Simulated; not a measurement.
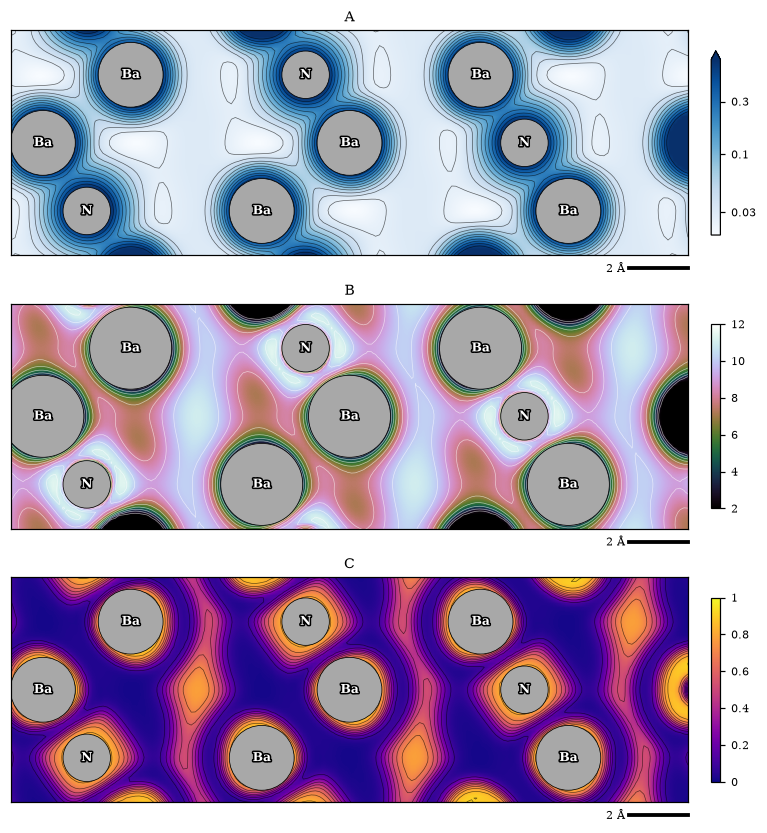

Ba2N: 3 fields on the (110) plane of the conventional cell, with unlabelled colour scales. Grey discs cover the atomic cores.

Space group R-3m; not relaxed (largest force 0.3 eV/Å).

Level of theory: Kohn-Sham DFT of a periodic cell, r2SCAN0 form with a typed share of exact exchange, built-in PAW.

The panels show electron localisation function, electrostatic potential energy of an electron and valence pseudo-density in some order. Assign them.

Answer. Panel A: valence pseudo-density. Panel B: electrostatic potential energy of an electron (low next to the atoms, rising into the space between them). Panel C: electron localisation function. From the grid: Ba–N (2.77 Å): ρ is about 0.25 e/Å³ halfway; the ELF is about 0.15 at the midpoint; no localised pair shows between them.

The run behind this (3 atoms in its input) took 6.6 min (wall time) on 2 threads of Intel Xeon Platinum 8488C (Sapphire Rapids), with a peak memory of 3.4 GiB. The host was shared with other jobs. The program was a development build.
